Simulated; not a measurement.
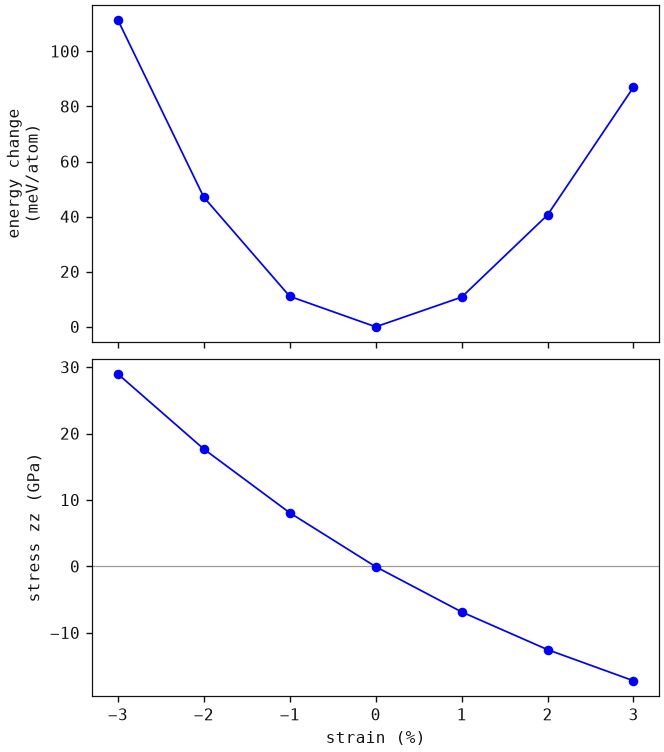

The figure shows the energy change and stress zz against strain for Pt, space group Fm-3m (No. 225).

Structure:
```
CELL_PARAMETERS angstrom
1.98506 1.98506 0.00000
-1.98506 1.98506 0.00000
0.00000 0.00000 3.97011
ATOMIC_POSITIONS crystal
Pt 0.00000 0.00000 0.00000
Pt 0.50000 0.50000 0.50000
```

Calculation: energy, stress and cell of a relaxed crystal along a series of strains, atoms and what the cell freedom names relaxed within the symmetry; stress is positive in compression; plane waves with PAW datasets, Γ-centred k mesh; energies extrapolated to zero smearing. Level: PBE, no spin polarisation.

```csv
setting,value
wave cutoff,420 eV
k mesh,18×18×14
occupations,Gaussian
smearing width,0.1 eV
strain kind,isotropic
cell freedom,"cell held, all vectors scaled"
```

Q: Is the starting structure at a minimum along this coordinate?

A: Yes: the energy rises on both sides of the starting structure, which is therefore a minimum along this path.

Q: What does the stress zz do across the range?

A: It falls from 28.97 GPa at strain −3 % to −17.22 GPa at 3 %, and changes sign near 0 %.

Timing: 7 timed runs behind this (PBE single point; inputs of 2 atoms) took 10 to 12 s of wall time each (median 11 s), on one thread of Arm Neoverse V2 or Intel Xeon Platinum 8259CL (Skylake/Cascade Lake). The hosts were shared, so the times are rough. The program was a development build.
